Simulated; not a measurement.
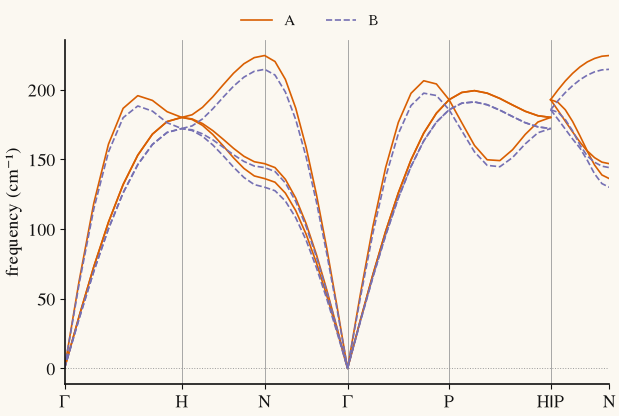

The figure compares two calculations of the phonon dispersion along Γ–H–N–Γ–P–H|P–N. The first is for W, space group Im-3m (No. 229).

Structure:
```
W
1.0
    -1.59189    1.59189    1.59189
     1.59189   -1.59189    1.59189
     1.59189    1.59189   -1.59189
W
1
Direct
  0.00000 0.00000 0.00000
```

Calculation: harmonic phonon frequencies at points of high symmetry, interpolated from the force constants of a q mesh with the long-range term in polar insulators, imaginary frequencies are negative; plane waves with PAW datasets, Γ-centred k mesh. Level: PBE, no spin polarisation.

wave cutoff 420 eV; k mesh 20×20×20; occupations Fermi–Dirac; smearing width 0.15 eV; pressure 0 GPa; phonon method linear response; q mesh 2×2×2.

In the second, the cell is compressed by 2.0 % in volume, to 15.81 Å³/atom.

Which of A and B is the second calculation, and what did the change do?

A. The highest frequency on the path rises from 214.6 to 224.5 cm⁻¹ (+4.6 %) and the lowest frequency at P rises from 185.6 to 192.8 cm⁻¹ (+3.9 %). The shift of the highest frequency on the path amounts to a Grüneisen parameter of 2.23.

For both, limits of the calculation: levels loosely converged; metal sensitive to the k mesh; the branches are interpolated from a coarse 2×2×2 mesh of wave vectors.

Of two timed runs behind this (PBE phonon), the shorter took 77 s of wall time and the longer 79 s, on one thread of Arm Neoverse V1. Launch command: `dft run input.yaml --threads 1 --pin off --max-ram 3072MiB --backend cpu --events-out ev --progress --plain --runs-dir out`. The hosts were shared with other jobs. The program was a development build.
